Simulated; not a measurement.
## Geometry relaxation, with input and output: AlP (part 2 of 2)

The same run, continued: AlP (slab, 8 atoms in the cell); DFT r2SCAN, scalar-relativistic, plane waves, PAW, no spin polarisation; cutoff 500 eV, 7×5×1 k-mesh, Gaussian smearing of 0.05 eV. The structure derives from an entry of the Crystallography Open Database. The input holds or restrains some coordinates. It belongs to a series of runs on one base structure; here: clean slab, lower half held.

Geometry of the input (Å; fractional positions):
```
3.8739  0.0000  0.0000
0.0000  5.4785  0.0000
0.0000  0.0000  22.8108
Al 0.5000  0.5000  0.3726
P  0.0000  0.2500  0.3726
Al 0.0000  0.0000  0.4575
P  0.5000  0.7500  0.4575
Al 0.5000  0.5000  0.5425
P  0.0000  0.2500  0.5425
Al 0.0000  0.0000  0.6274
P  0.5000  0.7500  0.6274
```

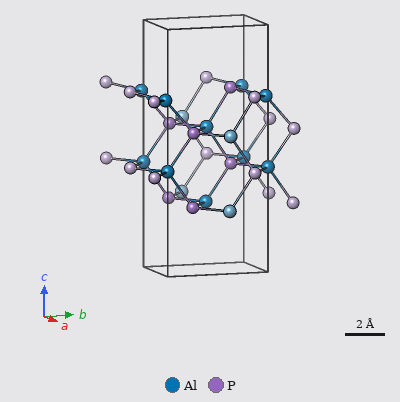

Fig. 1: The geometry at step 2 of the log (ball-and-stick view of the cell of the calculation, with the vacuum cut short, seen slightly off an axis; neighbours outside the cell are drawn fainter).

## Log, continued
```
SCF iter   1: F=—  HF=-5200.758596 eV  |F-HF|=—  |Δ(HF+E_count)|=         —  Δρ=2.12e-3  dr2=2.90e-2  dr2_τ=4.05e-3  ethr=9.77e-4  p=-0.030 e·Å  D=-1.14e-2 V/Å  ΔV_dip=0.26 eV  dr2_dipole=4.81e-6  V_vac-E_F(+/−)=4.62/4.36 eV  ⟨swp⟩=5.1  Hψ=1211  notcnv=0  defer=18
efield: sawtooth ramp at fractional position 0.9800 (handed on by an earlier solve), width 0.0400; the density the first Hamiltonian is built on has a dipole p = -0.030 e·Å; the dipole correction subtracts the counter field D = -1.14e-2 V/Å, which shifts the + side's vacuum level by +0.26 eV against the − side's; the planar-averaged density in the ramp window peaks in size at 5.1e-8 e/Å³
preconditioner: auto → Resta (q_TF=auto, 1.735 Å⁻¹)  ε∞=2.3  [insulator: Δε(μ)=1.429 eV  Ē_g=8.271 eV  σ=0.050 eV  W_gap=1.00  n_scr=40 (ndim 8)  ℏωp=9.5 eV  f_vac=0.568  D(μ)=0.00/eV (n_scr^D=0)  ε∞_Penn≈2.3  vacuum switching on, ρ_ref=5.0e-3 e/Å³]
SCF iter   2: F=—  HF=-5200.772742 eV  |F-HF|=—  |Δ(HF+E_count)|=   1.41e-2  Δρ=1.20e-3  dr2=1.02e-2  dr2_τ=6.41e-5  ethr=9.07e-5  p=-0.030 e·Å  D=-1.12e-2 V/Å  ΔV_dip=0.26 eV  dr2_dipole=1.13e-3  V_vac-E_F(+/−)=4.64/4.39 eV  ⟨swp⟩=3.1  Hψ=660  notcnv=0  defer=27
SCF iter   3: F=—  HF=-5200.782449 eV  |F-HF|=—  |Δ(HF+E_count)|=   9.71e-3  Δρ=5.25e-4  dr2=1.21e-2  dr2_τ=2.52e-5  ethr=3.18e-5  p=-0.065 e·Å  D=-2.43e-2 V/Å  ΔV_dip=0.55 eV  dr2_dipole=4.20e-3  V_vac-E_F(+/−)=4.90/4.34 eV  ⟨swp⟩=2.4  Hψ=465  notcnv=0  defer=27
SCF iter   4: F=—  HF=-5200.782053 eV  |F-HF|=—  |Δ(HF+E_count)|=   3.96e-4  Δρ=1.97e-4  dr2=8.88e-4  dr2_τ=1.24e-5  ethr=3.18e-5  p=-0.047 e·Å  D=-1.76e-2 V/Å  ΔV_dip=0.40 eV  dr2_dipole=3.55e-4  V_vac-E_F(+/−)=4.79/4.39 eV  ⟨swp⟩=2.5  Hψ=430  notcnv=0  defer=27
SCF iter   5: F=—  HF=-5200.782213 eV  |F-HF|=—  |Δ(HF+E_count)|=   1.60e-4  Δρ=7.13e-5  dr2=5.59e-5  dr2_τ=7.10e-7  ethr=2.78e-6  p=-0.053 e·Å  D=-1.99e-2 V/Å  ΔV_dip=0.45 eV  dr2_dipole=1.31e-6  V_vac-E_F(+/−)=4.84/4.38 eV  ⟨swp⟩=2.5  Hψ=449  notcnv=0  defer=27
SCF iter   6: F=-5200.782267 eV  HF=-5200.782266 eV  |F-HF|=1.10e-6  |Δ(HF+E_count)|=   5.29e-5  Δρ=2.87e-5  dr2=1.48e-5  dr2_τ=1.63e-7  ethr=1.75e-7  p=-0.054 e·Å  D=-2.00e-2 V/Å  ΔV_dip=0.46 eV  dr2_dipole=7.03e-7  V_vac-E_F(+/−)=4.84/4.38 eV  ⟨swp⟩=23.8  Hψ=3770  notcnv=0
SCF 3 converged in 6 iterations: F = -5200.782267 eV  dr2 = 1.48e-5
  greatest PAW one-centre occupation: 0.790 electrons in one spin orbital (limit 2), on the P atom at site 7 (counted from 0), in its partial waves of l = 0
relax step   3: F+E_penalty+E_count = -5200.78226693 eV  Δ(F+E_penalty+E_count) = -1.881e-1 eV  max|allowed force component| = 3.696e-1 eV/Å  Δτ_max = 0.1948 Å  (6 SCF iters, dr2 threshold 6.46e-5 eV, accepted)
SCF iter   1: F=—  HF=-5200.794050 eV  |F-HF|=—  |Δ(HF+E_count)|=         —  Δρ=3.21e-3  dr2=6.88e-2  dr2_τ=1.58e-2  ethr=1.09e-3  p=-0.054 e·Å  D=-2.00e-2 V/Å  ΔV_dip=0.46 eV  dr2_dipole=2.90e-3  V_vac-E_F(+/−)=4.84/4.39 eV  ⟨swp⟩=5.1  Hψ=1135  notcnv=0  defer=20
efield: sawtooth ramp at fractional position 0.9800 (handed on by an earlier solve), width 0.0400; the density the first Hamiltonian is built on has a dipole p = -0.054 e·Å; the dipole correction subtracts the counter field D = -2.00e-2 V/Å, which shifts the + side's vacuum level by +0.46 eV against the − side's; the planar-averaged density in the ramp window peaks in size at 1.9e-8 e/Å³
preconditioner: auto → Resta (q_TF=auto, 1.735 Å⁻¹)  ε∞=2.3  [insulator: Δε(μ)=1.392 eV  Ē_g=8.305 eV  σ=0.050 eV  W_gap=1.00  n_scr=40 (ndim 8)  ℏωp=9.5 eV  f_vac=0.571  D(μ)=0.00/eV (n_scr^D=0)  ε∞_Penn≈2.3  vacuum switching on, ρ_ref=5.0e-3 e/Å³]
SCF iter   2: F=—  HF=-5200.815144 eV  |F-HF|=—  |Δ(HF+E_count)|=   2.11e-2  Δρ=1.70e-3  dr2=2.23e-2  dr2_τ=1.87e-4  ethr=2.15e-4  p=-0.026 e·Å  D=-9.77e-3 V/Å  ΔV_dip=0.22 eV  dr2_dipole=5.53e-3  V_vac-E_F(+/−)=4.66/4.44 eV  ⟨swp⟩=3.6  Hψ=637  notcnv=0  defer=26
SCF iter   3: F=—  HF=-5200.821385 eV  |F-HF|=—  |Δ(HF+E_count)|=   6.24e-3  Δρ=9.98e-4  dr2=1.60e-2  dr2_τ=6.63e-5  ethr=6.97e-5  p=-0.070 e·Å  D=-2.60e-2 V/Å  ΔV_dip=0.59 eV  dr2_dipole=4.56e-3  V_vac-E_F(+/−)=4.95/4.36 eV  ⟨swp⟩=3.2  Hψ=485  notcnv=0  defer=26
SCF iter   4: F=—  HF=-5200.822195 eV  |F-HF|=—  |Δ(HF+E_count)|=   8.10e-4  Δρ=3.16e-4  dr2=8.99e-4  dr2_τ=1.01e-5  ethr=4.99e-5  p=-0.053 e·Å  D=-1.97e-2 V/Å  ΔV_dip=0.45 eV  dr2_dipole=2.18e-4  V_vac-E_F(+/−)=4.86/4.41 eV  ⟨swp⟩=2.9  Hψ=457  notcnv=0  defer=26
SCF iter   5: F=—  HF=-5200.822829 eV  |F-HF|=—  |Δ(HF+E_count)|=   6.34e-4  Δρ=8.33e-5  dr2=1.17e-4  dr2_τ=1.08e-6  ethr=2.81e-6  p=-0.059 e·Å  D=-2.20e-2 V/Å  ΔV_dip=0.50 eV  dr2_dipole=4.89e-7  V_vac-E_F(+/−)=4.90/4.40 eV  ⟨swp⟩=2.0  Hψ=512  notcnv=0  defer=26
SCF iter   6: F=-5200.822902 eV  HF=-5200.822892 eV  |F-HF|=1.04e-5  |Δ(HF+E_count)|=   6.25e-5  Δρ=3.41e-5  dr2=1.26e-5  dr2_τ=1.70e-7  ethr=5.64e-8  p=-0.060 e·Å  D=-2.23e-2 V/Å  ΔV_dip=0.51 eV  dr2_dipole=1.07e-7  V_vac-E_F(+/−)=4.91/4.40 eV  ⟨swp⟩=21.7  Hψ=3488  notcnv=0
SCF 4 converged in 6 iterations: F = -5200.822902 eV  dr2 = 1.26e-5
  greatest PAW one-centre occupation: 0.793 electrons in one spin orbital (limit 2), on the P atom at site 7 (counted from 0), in its partial waves of l = 0
relax step   4: F+E_penalty+E_count = -5200.82290234 eV  Δ(F+E_penalty+E_count) = -4.064e-2 eV  max|allowed force component| = 7.552e-2 eV/Å  Δτ_max = 0.1917 Å  (6 SCF iters, dr2 threshold 1.81e-5 eV, accepted)
SCF iter   1: F=—  HF=-5200.823353 eV  |F-HF|=—  |Δ(HF+E_count)|=         —  Δρ=2.78e-4  dr2=7.00e-4  dr2_τ=2.20e-4  ethr=9.60e-6  p=-0.060 e·Å  D=-2.23e-2 V/Å  ΔV_dip=0.51 eV  dr2_dipole=4.45e-5  V_vac-E_F(+/−)=4.91/4.40 eV  ⟨swp⟩=3.0  Hψ=786  notcnv=0  defer=26
efield: sawtooth ramp at fractional position 0.9800 (handed on by an earlier solve), width 0.0400; the density the first Hamiltonian is built on has a dipole p = -0.060 e·Å; the dipole correction subtracts the counter field D = -2.23e-2 V/Å, which shifts the + side's vacuum level by +0.51 eV against the − side's; the planar-averaged density in the ramp window peaks in size at 1.9e-8 e/Å³
preconditioner: auto → Resta (q_TF=auto, 1.735 Å⁻¹)  ε∞=2.3  [insulator: Δε(μ)=1.378 eV  Ē_g=8.291 eV  σ=0.050 eV  W_gap=1.00  n_scr=40 (ndim 8)  ℏωp=9.5 eV  f_vac=0.567  D(μ)=0.00/eV (n_scr^D=0)  ε∞_Penn≈2.3  vacuum switching on, ρ_ref=5.0e-3 e/Å³]
SCF iter   2: F=—  HF=-5200.823419 eV  |F-HF|=—  |Δ(HF+E_count)|=   6.68e-5  Δρ=1.35e-4  dr2=1.62e-4  dr2_τ=1.81e-6  ethr=2.19e-6  p=-0.063 e·Å  D=-2.36e-2 V/Å  ΔV_dip=0.54 eV  dr2_dipole=3.69e-5  V_vac-E_F(+/−)=4.94/4.40 eV  ⟨swp⟩=2.2  Hψ=544  notcnv=0  defer=26
SCF iter   3: F=—  HF=-5200.823425 eV  |F-HF|=—  |Δ(HF+E_count)|=   5.83e-6  Δρ=8.56e-5  dr2=1.14e-4  dr2_τ=6.11e-7  ethr=5.06e-7  p=-0.060 e·Å  D=-2.24e-2 V/Å  ΔV_dip=0.51 eV  dr2_dipole=3.99e-5  V_vac-E_F(+/−)=4.91/4.40 eV  ⟨swp⟩=2.1  Hψ=354  notcnv=0  defer=26
SCF iter   4: F=—  HF=-5200.823414 eV  |F-HF|=—  |Δ(HF+E_count)|=   1.09e-5  Δρ=3.22e-5  dr2=5.65e-6  dr2_τ=5.97e-8  ethr=3.57e-7  p=-0.062 e·Å  D=-2.30e-2 V/Å  ΔV_dip=0.53 eV  dr2_dipole=8.92e-7  V_vac-E_F(+/−)=4.92/4.40 eV  ⟨swp⟩=2.2  Hψ=325  notcnv=0  defer=26
SCF iter   5: F=—  HF=-5200.823391 eV  |F-HF|=—  |Δ(HF+E_count)|=   2.31e-5  Δρ=9.44e-6  dr2=5.93e-7  dr2_τ=1.09e-8  ethr=1.76e-8  p=-0.061 e·Å  D=-2.29e-2 V/Å  ΔV_dip=0.52 eV  dr2_dipole=9.43e-9  V_vac-E_F(+/−)=4.92/4.40 eV  ⟨swp⟩=2.5  Hψ=444  notcnv=0  defer=26
SCF iter   6: F=-5200.823391 eV  HF=-5200.823391 eV  |F-HF|=3.01e-8  |Δ(HF+E_count)|=   1.84e-7  Δρ=2.59e-6  dr2=3.11e-8  dr2_τ=4.95e-10  ethr=3.13e-10  p=-0.061 e·Å  D=-2.29e-2 V/Å  ΔV_dip=0.52 eV  dr2_dipole=5.04e-10  V_vac-E_F(+/−)=4.92/4.40 eV  ⟨swp⟩=18.2  Hψ=3014  notcnv=0
SCF 5 converged in 6 iterations: F = -5200.823391 eV  dr2 = 3.11e-8
  Residual-converged pass: ⟨swp⟩=1.2  Hψ=347  notcnv=0  max |occ|·‖R‖ = 7.0e-9 eV (tolerance 1.0e-8 eV)  dr2=3.11e-8  dr2_τ=4.95e-10  dr2_onsite=6.67e-10  max |Δocc| = 3.7e-93
relax step   5: F+E_penalty+E_count = -5200.82339139 eV  Δ(F+E_penalty+E_count) = -4.891e-4 eV  max|allowed force component| = 7.574e-3 eV/Å  Δτ_max = 0.0128 Å  (6 SCF iters, accepted)
iter 1 solved again at ethr=9.72e-11 eV; its pass at ethr=3.10e-3 eV (dr2=3.11e-8 eV) is discarded
SCF iter   1: F=—  HF=-5200.823391 eV  |F-HF|=—  |Δ(HF+E_count)|=         —  Δρ=2.59e-6  dr2=3.11e-8  dr2_τ=4.95e-10  ethr=9.72e-11  p=-0.061 e·Å  D=-2.29e-2 V/Å  ΔV_dip=0.52 eV  dr2_dipole=5.04e-10  V_vac-E_F(+/−)=4.92/4.40 eV  ⟨swp⟩=1.0  Hψ=1028  notcnv=0
efield: sawtooth ramp at fractional position 0.9800 (kept from the solve that this one continues, or follows in the run), width 0.0400; the density the first Hamiltonian is built on has a dipole p = -0.061 e·Å; the dipole correction subtracts the counter field D = -2.29e-2 V/Å, which shifts the + side's vacuum level by +0.52 eV against the − side's; the planar-averaged density in the ramp window peaks in size at 2.0e-8 e/Å³
preconditioner: auto → Resta (q_TF=auto, 1.735 Å⁻¹)  ε∞=2.3  [insulator: Δε(μ)=1.379 eV  Ē_g=8.291 eV  σ=0.050 eV  W_gap=1.00  n_scr=40 (ndim 8)  ℏωp=9.5 eV  f_vac=0.567  D(μ)=0.00/eV (n_scr^D=0)  ε∞_Penn≈2.3  vacuum switching on, ρ_ref=5.0e-3 e/Å³]
SCF iter   2: F=-5200.823391 eV  HF=-5200.823391 eV  |F-HF|=1.40e-8  |Δ(HF+E_count)|=   2.44e-8  Δρ=1.43e-6  dr2=8.64e-9  dr2_τ=1.44e-10  ethr=9.72e-11  p=-0.061 e·Å  D=-2.29e-2 V/Å  ΔV_dip=0.52 eV  dr2_dipole=4.41e-11  V_vac-E_F(+/−)=4.92/4.40 eV  ⟨swp⟩=10.0  Hψ=1827  notcnv=0
SCF 6 converged in 2 iterations: F = -5200.823391 eV  dr2 = 8.64e-9
WARN: The output density's exchange-correlation potential varies sharply where the density is thin. Do not read a vacuum level from v_tot or v_xc, or from such a field of the output density. On a cell that repeats whose density bears no net charge and no dipole along the vacuum's axis use v_es (v_loc + v_h of the components); under efield.dipole_correction with no amplitude use v_es + v_field, which holds any external_charges[].barrier, or the levels of the report's work_function block, which leave it out; under a non-zero efield.amplitude the vacuum is tilted and has no level; on a cell that repeats and bears such a dipole with no correction it is tilted too, and efield.dipole_correction with no amplitude gives each side of its ramp a level where efield: is served; in a cell that repeats whose density bears a net charge (total_charge, or a fill off its count) it is curved and has none; of a slab under crystal.periodic whose density bears no net charge use v_es, which has a level on each side, short of where the two are joined; of another it falls or rises all the way out and has none; of a slab beside external_charges read slab_vacuum_level instead, which it has where they leave it neutral. The grid or the basis barely resolves most such structure, and the values can differ between equally converged runs; as a rule a tighter scf.convergence.dr2_threshold does not remove it. Where the density itself ripples (under the LDA too) a higher basis.ecutwfc lessens it. The files hold the spikes' plane waves up to the density's cutoff. Files: v_tot_of_output_density and the like, and their columns of v_z.tsv (output.write_potential); v_xc_of_output_density and the like, and their columns of v_comp_z.tsv (output.write_potential_components). Measured: with its Gaussian average of σ = 0.25 Å subtracted twice, the exchange-correlation potential is over 0.1 eV at 1425 of the grid points where the equally averaged density (valence and model cores) is under 1e-3 e/Å³, and 0.920 eV at the most among them, at an averaged density of 9.6e-4 e/Å³. The input density's (outcome.potential() and, of a run that writes arrays, v_tot and v_xc) is over 0.1 eV, so measured, at 1421 points of its own thin density, 0.920 eV at the most. See output.write_potential in the manual, Limitations
SCF converged after 2 iterations
Free energy (F): -5200.823391 eV
Harris-Foulkes:  -5200.823391 eV  (|F-HF|=1.40e-8)
Internal energy: -5200.823391 eV  (E = F + TS)
E sigma→0 (E₀):  -5200.823391 eV
Fermi energy:    -1.141025 eV
Dipole field:    D = -0.022955 V/Å  (p = -0.061413 e·Å, saw-weighted, corrected)
Work function:   Φ+ = 4.9226 eV   Φ− = 4.3990 eV
Levels:          The Fermi level and band energies are counted from a zero that moves with the ramp; work functions are not
--- Per-component energies (eV) ---
  E_band       = -201.083015
  E_kinetic    = 367.821861
  E_local      = -7668.605036  (includes V_loc(G=0)·N_el)
  E_nonlocal   = 173.149187
  E_hartree    = 3667.814506
  E_xc         = -377.742701
  E_vxc        = -380.793720  (∫ρ·V_xc dr)
  E_paw        = -4195.854387  (= ΣΔE_a)
  E_vpaw       = -45.123144  (= ΣTr[D̂ρ^β])
  E_aug_tail   = -0.000001  (compensation charges beyond the density's cutoff)
  E_vtau       = 16.842608  (kinetic-family band-sum trace: ∫τ·v_τ [+ j·A + Jᵃ·Aᵃ] dr)
  E_efield     = 0.000705  (sawtooth field / dipole correction)
  E_vefield    = -0.004464  (∫n·V_field dr)
  E_ewald      = 2833.196275
  E_core_change = -0.603801  (= ΣΔE_core)
  E_smearing   = -0.000000  (= −TS)
  E_closure    = 0.000000  (closes the sum)
  Σ components = -5200.823391   (vs F -5200.823391, Δ=0.00e0)
--- Forces (eV/Å), atoms counted from 1 ---
  atom   1  Al     0.00000000    -1.51387325     1.65012009
  atom   2  P     -0.00000000     0.73591131    -1.20514671
  atom   3  Al     0.00000000     0.43322125    -0.14979183
  atom   4  P      0.00000000     0.34393842    -0.29561262
  atom   5  Al     0.00000000    -0.00639364    -0.00231766
  atom   6  P      0.00000000     0.00153094     0.00467739
  atom   7  Al     0.00000000    -0.00197098     0.00284103
  atom   8  P     -0.00000000     0.00757790    -0.00485220
  max |Σ_I F_I| component: 8.25e-5 eV/Å
--- Band table (eV; the first three rows and the last of 12) ---
  k-point 0: bands = ["-13.6500", "-12.6079", "-11.6418", "-11.3404", "-7.1958", "-6.3260", "-5.3433", "-4.8088", "-4.0834", "-3.9804", "-3.6021", "-3.1931", "-2.6214", "-2.4281", "-2.0252", "-1.9755", "-0.2063", "0.3481", "1.3492", "1.6289", "2.1800", "2.7824", "2.9227", "3.2553"]
  k-point 1: bands = ["-13.5073", "-12.5292", "-11.8322", "-11.5221", "-6.9648", "-6.6740", "-5.4975", "-4.3228", "-4.0518", "-3.8523", "-3.5946", "-3.1255", "-2.5421", "-2.5325", "-2.2109", "-1.9659", "-0.0964", "0.5581", "1.3708", "1.7428", "2.1303", "2.5154", "2.8042", "3.3966"]
  k-point 2: bands = ["-13.1018", "-12.5551", "-12.1843", "-11.7599", "-7.0764", "-6.5783", "-5.5798", "-4.6668", "-3.4920", "-3.4582", "-3.1700", "-3.0171", "-2.9195", "-2.4548", "-2.4527", "-1.9315", "-0.2293", "0.9630", "1.4759", "1.8820", "2.1271", "2.4796", "3.0289", "3.3280"]
  k-point 11: bands = ["-12.1993", "-11.9989", "-11.3777", "-11.0339", "-7.5089", "-7.0921", "-6.7917", "-6.6238", "-4.9869", "-4.6773", "-4.2077", "-3.7810", "-3.5281", "-3.1519", "-2.4939", "-1.9024", "-0.3298", "0.6501", "2.0163", "2.3469", "2.4873", "2.9361", "3.3939", "3.4838"]
--- Relaxed structure (5 steps of the walk, 5 accepted, 0 SCFs on fresh bases) ---
  F+E_penalty+E_count = -5200.82339139 eV   max|allowed force component| = 7.574e-3 eV/Å
  atoms:
    - { symbol: Al, position: [0.49999999999999994, 0.5, 0.3726297028] }
    - { symbol: P, position: [0.0, 0.25, 0.3726297028] }
    - { symbol: Al, position: [0.0, 0.0, 0.4575432343] }
    - { symbol: P, position: [0.49999999999999994, 0.75, 0.4575432343] }
    - { symbol: Al, position: [0.49999999999999994, 0.4992802473111916, 0.545767929285251] }
    - { symbol: P, position: [6.789092030416024e-19, 0.2521663799811936, 0.5429749669170408] }
    - { symbol: Al, position: [-2.3214825792625087e-17, -0.06998799379364781, 0.6086685009118094] }
    - { symbol: P, position: [0.49999999999999994, 0.7252105093279938, 0.6338428412661323] }
```

## Trajectory as extended XYZ (Å, eV, eV/Å), 5 frames, from step=1 to step=5
```
8
Lattice="3.8739 0.0000 0.0000 0.0000 5.4785 0.0000 0.0000 0.0000 22.8108" Properties=species:S:1:pos:R:3:forces:R:3 step=1 energy=-5200.16427
Al    1.9369    2.7393    8.5000    0.0000  -1.4242   1.6505
P     0.0000    1.3696    8.5000    0.0000   0.6916  -1.1261
Al    0.0000    0.0000   10.4369    0.0000   0.1411  -0.1261
P     1.9369    4.1089   10.4369    0.0000   0.5909  -0.6760
Al    1.9369    2.7393   12.3739    0.0000   0.1413   0.1257
P     0.0000    1.3696   12.3739    0.0000   0.5909   0.6766
Al    0.0000    0.0000   14.3108    0.0000  -1.4241  -1.6506
P     1.9369    4.1089   14.3108    0.0000   0.6917   1.1263
8
Lattice="3.8739 0.0000 0.0000 0.0000 5.4785 0.0000 0.0000 0.0000 22.8108" Properties=species:S:1:pos:R:3:forces:R:3 step=2 energy=-5200.59418
Al    1.9369    2.7393    8.5000    0.0000  -1.4887   1.6468
P     0.0000    1.3696    8.5000    0.0000   0.7284  -1.1727
Al    0.0000    0.0000   10.4369    0.0000   0.4068   0.0246
P     1.9369    4.1089   10.4369    0.0000   0.6236  -0.5792
Al    1.9369    2.7802   12.4077    0.0000   0.0967   0.2780
P     0.0000    1.4207   12.3829    0.0000   0.1068   0.3215
Al    0.0000   -0.1201   14.1601    0.0000  -0.6948  -1.0165
P     1.9369    4.0874   14.4057    0.0000   0.2233   0.4988
8
Lattice="3.8739 0.0000 0.0000 0.0000 5.4785 0.0000 0.0000 0.0000 22.8108" Properties=species:S:1:pos:R:3:forces:R:3 step=3 energy=-5200.78227
Al    1.9369    2.7393    8.5000    0.0000  -1.5208   1.6465
P     0.0000    1.3696    8.5000    0.0000   0.7469  -1.2004
Al    0.0000    0.0000   10.4369    0.0000   0.5271   0.0222
P     1.9369    4.1089   10.4369    0.0000   0.5356  -0.3998
Al    1.9369    2.7930   12.4490    0.0000  -0.0283   0.1701
P     0.0000    1.4305   12.3898    0.0000  -0.0122   0.0300
Al    0.0000   -0.2383   14.0053    0.0000  -0.2591  -0.3696
P     1.9369    4.0585   14.4633    0.0000   0.0119   0.1017
8
Lattice="3.8739 0.0000 0.0000 0.0000 5.4785 0.0000 0.0000 0.0000 22.8108" Properties=species:S:1:pos:R:3:forces:R:3 step=4 energy=-5200.82290
Al    1.9369    2.7393    8.5000    0.0000  -1.5128   1.6497
P     0.0000    1.3696    8.5000    0.0000   0.7340  -1.2050
Al    0.0000    0.0000   10.4369    0.0000   0.4111  -0.1752
P     1.9369    4.1089   10.4369    0.0000   0.3395  -0.3091
Al    1.9369    2.7315   12.4449    0.0000  -0.0132  -0.0202
P     0.0000    1.3779   12.3816    0.0000   0.0088   0.0380
Al    0.0000   -0.3859   13.8829    0.0000  -0.0432   0.0046
P     1.9369    3.9615   14.4530    0.0000   0.0755   0.0184
8
Lattice="3.8739 0.0000 0.0000 0.0000 5.4785 0.0000 0.0000 0.0000 22.8108" Properties=species:S:1:pos:R:3:forces:R:3 step=5 energy=-5200.82339
Al    1.9369    2.7393    8.5000    0.0000  -1.5139   1.6501
P     0.0000    1.3696    8.5000    0.0000   0.7359  -1.2052
Al    0.0000    0.0000   10.4369    0.0000   0.4332  -0.1498
P     1.9369    4.1089   10.4369    0.0000   0.3439  -0.2956
Al    1.9369    2.7353   12.4494    0.0000  -0.0064  -0.0024
P     0.0000    1.3815   12.3857    0.0000   0.0015   0.0047
Al    0.0000   -0.3834   13.8842    0.0000  -0.0019   0.0028
P     1.9369    3.9731   14.4585    0.0000   0.0076  -0.0048
```

## Key numbers

| quantity | value |
| --- | --- |
| outcome | converged under the restraints of the input |
| electrons treated | 32 |
| free energy | −5200.8234 eV |
| vacuum level above the Fermi level, top face | 4.92 eV |
| vacuum level above the Fermi level, bottom face | 4.40 eV |
| Fermi energy | −1.141 eV |
| gap on the k-point mesh | 1.38 eV |
| final volume | 484.12 Å³ |
| vacuum level above the Fermi level (upper face) | 4.92 eV |
| largest force (length of the vector) at the end, held atoms and coordinates included | 2.239 eV/Å |
| hardware | 2 threads of AMD EPYC (Zen 5), 32 GiB of memory available, shared host |
| wall time | 39 s (CPU time 76 s) |
| peak memory | 1.6 GiB |

The program warns: the exchange-correlation potential is rough where the density is thin.
